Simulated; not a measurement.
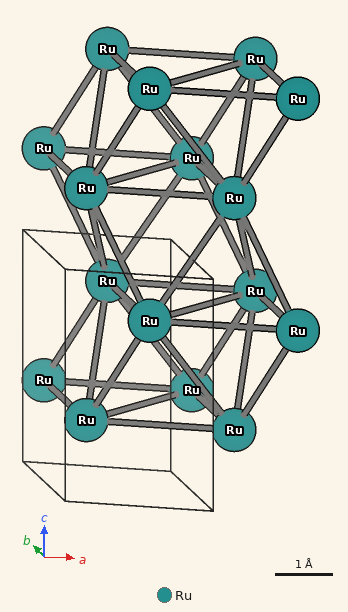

This is solid Ru (set up in P6_3/mmc). Style: ball-and-stick. Shown: the cell of the calculation, repeated 2 × 2 × 2 with one cell outlined, slightly off an axis.

All numbers below come from DFT PBEsol, scalar-relativistic, plane waves, PAW. Settings: plane-wave cutoff 420 eV; k-point mesh 24 × 24 × 12; occupations gaussian; smearing width 0.1 eV; no spin polarisation.

The variant: Biaxial strain in the a–b plane, +3.0 %, is applied. The c axis and the atoms are relaxed.

Input
```yaml
crystal:
  lattice:
    - [2.7701656375, 0.0, 0.0]
    - [-1.3850828187, 2.3990338148, 0.0]
    - [0.0, 0.0, 4.1754080737]
  atoms:
    - { symbol: Ru, position: [0.3333333333, 0.6666666667, 0.25] }
    - { symbol: Ru, position: [0.6666666667, 0.3333333333, 0.75] }
basis:
  ecutwfc: 420
kpoints:
  mp_grid: { grid: [24, 24, 12] }
hamiltonian:
  xc: pbesol
scf:
  occupations: { method: gaussian, width: 0.1 }
output:
  forces: true
  stress: true
  eigenvalues: true
relax:
  adjacent_minimum: "off"
  f_tol: 0.008
  max_steps: 40
  cell: { stress_tol: 0.015, fix: [a, b, gamma] }
```

Command:
```bash
dft run input.yaml --threads 1 --pin off --max-ram 2560MiB --backend cpu --events-out ev --progress --plain --runs-dir out
```

Question: Predict the response.

Answer: The drawn cell changes as follows: a = b 2.689 → 2.770 Å (+3.0 %), c 4.252 → 4.179 Å (−1.7 %); the volume changes by +4.3 %. No atom moves by more than 0.005 Å relative to the cell. Some distances before and after: Ru–Ru 2.689 → 2.770 Å. The space group stays P6_3/mmc (No. 194). Energy change: +45.5 meV per atom. The pressure goes from 0.1 to −11.8 GPa. The principal stresses (compression positive) are 0.0 GPa along c and −17.7 GPa across it. Both are metals.

The changed structure in the same view:

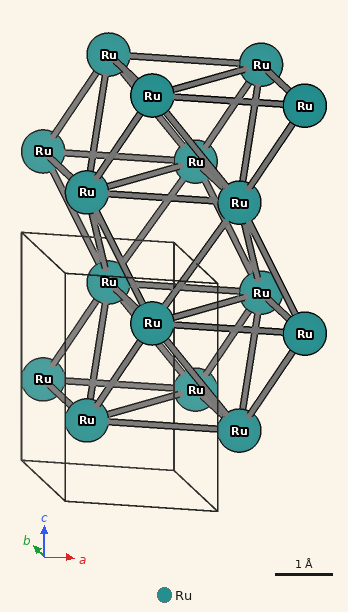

Wall times with 2 atoms in the input, where recorded: PBEsol single point, 9.5 s on one thread of Arm Neoverse V1; PBEsol cell relaxation, 46 s on one thread of Intel Xeon Platinum 8259CL (Skylake/Cascade Lake). Each time covers all that its run computed. The hosts were shared, so the times are rough. The program was a development build.
